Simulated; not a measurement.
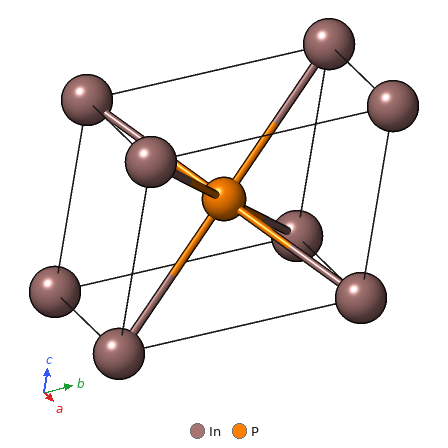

System: a slab cut from InP (slab content In₄P₄), space group Fm-3m (No. 225). The picture shows the bulk cell.

Structure:
```
CELL_PARAMETERS angstrom
0.00000 2.77020 2.77020
2.77020 0.00000 2.77020
2.77020 2.77020 0.00000
ATOMIC_POSITIONS crystal
In 0.00000 0.00000 0.00000
P 0.50000 0.50000 0.50000
```

Method: spacing and rumpling of the atomic planes of a slab cut from the relaxed bulk cell along the Miller plane (conventional indices), bottom to top, after all atoms relax, plane waves with PAW datasets, Γ-centred k mesh. Level: PBE, no spin polarisation.

- space group in which the indices count: 225
- Miller index h: 1
- Miller index k: 1
- Miller index l: 1
- top plane: In
- bottom plane: P
- planes: 8
- surface cell: (1, 1)
- slab thickness as cut: 11.2 Å
- vacuum: 15 Å
- surface area: 13.29 Å²
- surface a: 3.918 Å
- surface b: 3.918 Å
- surface angle: 120 °
- slab atoms: 8
- wave cutoff: 420 eV
- k mesh: 9×9×1
- occupations: Gaussian
- smearing width: 0.1 eV
- boundary: dipole corrected

Predict the spacing change of each pair of planes. The cases: 1–2; 2–3; 3–4; 4–5; 5–6; 6–7; 7–8.

The least value, −0.336 Å, is that of 1–2, and the largest, 0.208 Å, that of 2–3.

| pair of planes | spacing change (Å) | spacing to next (Å) | content of the two planes |
| --- | --- | --- | --- |
| 1–2 | −0.336 | 1.263 | P and In |
| 2–3 | 0.208 | 1.808 | In and P |
| 3–4 | −0.069 | 1.530 | P and In |
| 4–5 | −0.006 | 1.594 | In and P |
| 5–6 | 0.041 | 1.640 | P and In |
| 6–7 | −0.069 | 1.530 | In and P |
| 7–8 | −0.019 | 1.581 | P and In |

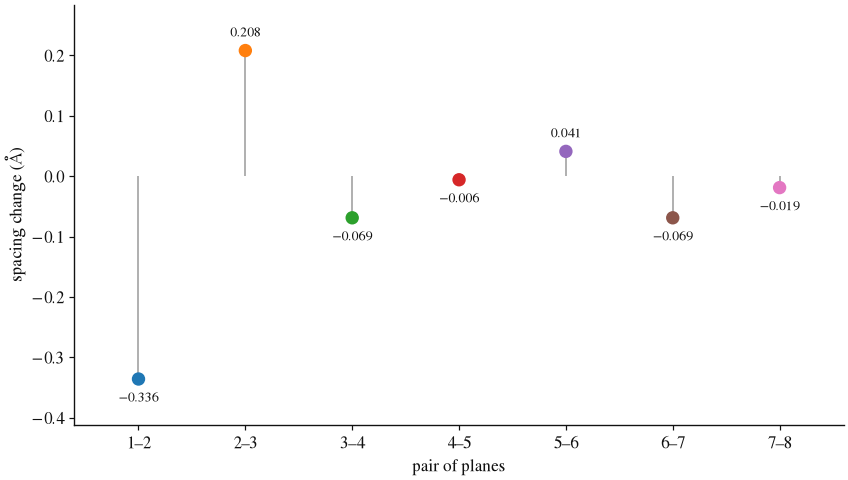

Keep in mind: coarse k mesh; k mesh lowers the symmetry; xc potential rough in thin density.

Wall time of the runs: PBE cell relaxation (2 atoms), 4 s on 2 threads of Intel Xeon 6975P-C (Granite Rapids); PBE single point (2 runs, 2 to 8 atoms), 10 to 28 s each on one thread of Intel Xeon Platinum 8375C (Ice Lake); PBE relaxation (8 atoms), 89 s on one thread of Intel Xeon Platinum 8375C (Ice Lake). Launch command of the longest: `dft run input.yaml --threads 1 --pin off --max-ram 2560MiB --backend cpu --events-out ev --progress --plain --runs-dir out`. This isn't a like-for-like benchmark. The hosts were shared, and the program was a development build.
